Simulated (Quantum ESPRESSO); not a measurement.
## Energy of W along an even scaling of the cell

System: W (Im-3m, 1 atom in the cell).
Method: Kohn-Sham DFT of a periodic cell, PBEsol, spin-orbit coupling, PseudoDojo 0.4 FR PBEsol standard, no spin polarisation (Quantum ESPRESSO 7.5).

The 7 runs differ only in the geometry, by an even scaling of the cell at fixed fractional positions. The structure derives from an entry of the Crystallography Open Database.

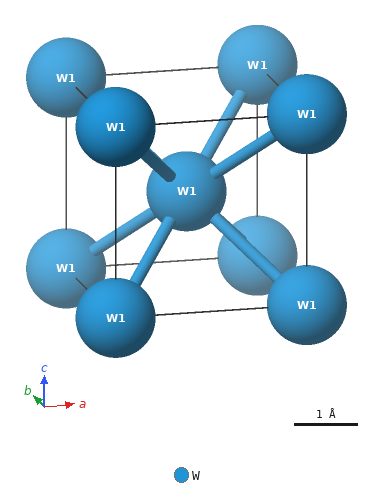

Figure 1. The structure of run 4 (ball-and-stick view of the cell 2 times as large as that of the calculation, set on its symmetry axes, seen slightly off an axis; atoms are numbered from 1 in the order of the input).

## Input of run 4
```
&CONTROL
  calculation = 'scf'
  prefix = 'pwscf'
  outdir = './tmp'
  pseudo_dir = './pseudo'
  tprnfor = .true.
  tstress = .true.
  disk_io = 'nowf'
/
&SYSTEM
  ibrav = 0
  nat = 1
  ntyp = 1
  ecutwfc = 74
  nbnd = 26
  occupations = 'smearing'
  smearing = 'fd'
  degauss = 0.00367493
  noncolin = .true.
  lspinorb = .true.
/
&ELECTRONS
  conv_thr = 2d-10
  electron_maxstep = 120
  mixing_beta = 0.5
/
ATOMIC_SPECIES
W    183.8400 W.upf
CELL_PARAMETERS angstrom
  -1.5823450000    1.5823450000    1.5823450000
   1.5823450000   -1.5823450000    1.5823450000
   1.5823450000    1.5823450000   -1.5823450000
ATOMIC_POSITIONS crystal
W      0.0000000000    0.0000000000    0.0000000000
K_POINTS automatic
12 12 12 0 0 0
```

Command:
```bash
OMP_NUM_THREADS=1 pw.x -in pw.in > pw.out
```

Run 2 differs from it as follows:
```diff
-  -1.5823450000    1.5823450000    1.5823450000
-   1.5823450000   -1.5823450000    1.5823450000
-   1.5823450000    1.5823450000   -1.5823450000
+  -1.5609593379    1.5609593379    1.5609593379
+   1.5609593379   -1.5609593379    1.5609593379
+   1.5609593379    1.5609593379   -1.5609593379
```

## Results, with one run withheld

```csv
run,volume per atom (Å³),"free energy per atom, from the lowest run given (meV)",pressure (GPa)
1,14.897,52.24,20.05
2,15.214,?,?
3,15.531,3.36,4.94
4,15.848,0.00,−1.60
5,16.165,9.00,−7.56
6,16.482,29.24,−12.94
7,16.798,59.59,−17.80
```

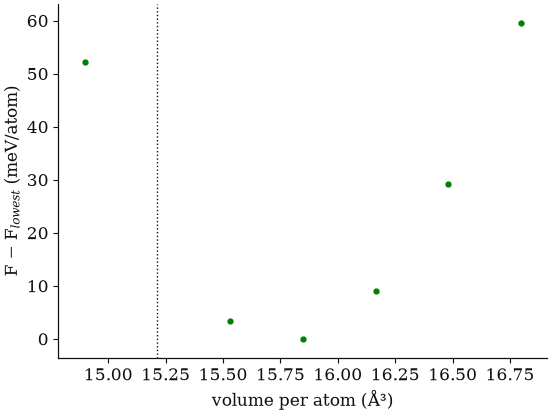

Figure 2. Free energy per atom of the runs given; the dotted line marks run 2.

What should run 2 give?

A cubic polynomial in V^(−2/3) (the Birch–Murnaghan form), fitted to the 6 runs given, misses them by under 0.01 meV per atom. With x = V^(−2/3) − 0.15793 Å⁻², it reads F = 1.2533 − 3004.5 x + 1.3955e+06 x² − 1.1281e+06 x³ (meV per atom). At run 2 it gives 20.32 meV per atom, and the run itself gives 20.33. The slope of the fit gives a pressure −dF/dV of 12.23 GPa there, and the run prints 12.14 GPa. The two needn't agree exactly: the fit is approximate, and the printed stress carries an error of its own. The fit has its minimum at 15.771 Å³ per atom, where V d²F/dV² gives 318 GPa: the bulk modulus at this level, since symmetry fixes the shape and the positions.

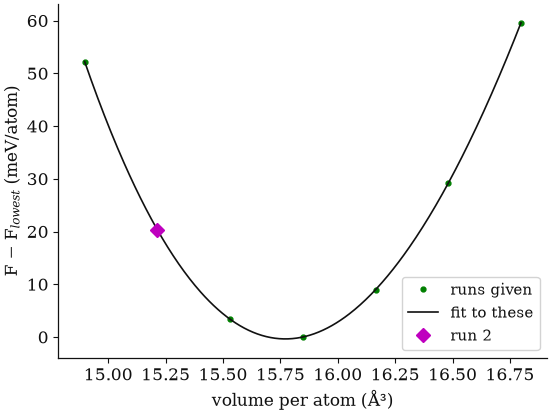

Figure 3. The fit and the withheld run.

## Some lines of the output (run 2)
```
[...]
     unit-cell volume          =     102.6671 (a.u.)^3
     number of k points=    72  Fermi-Dirac smearing, width (Ry)=  0.0037
     total energy              =    -151.95523908 Ry
     total energy              =    -151.95817562 Ry
     total energy              =    -151.95840876 Ry
     total energy              =    -151.95842117 Ry
     total energy              =    -151.95842292 Ry
     total energy              =    -151.95842317 Ry
     total energy              =    -151.95842318 Ry
     the Fermi energy is    23.3817 ev
!    total energy              =    -151.95842318 Ry
     The total energy is F=E-TS. E is the sum of the following terms:
     Computing stress (Cartesian axis) and pressure
          total   stress  (Ry/bohr**3)                   (kbar)     P=      121.43
```

Timing: 7 timed runs behind this (PBEsol single point with spin-orbit coupling) took 76 to 85 s of wall time each (median 80 s), on one thread of Arm Neoverse V1. The hosts were shared with other jobs, which can slow a run.
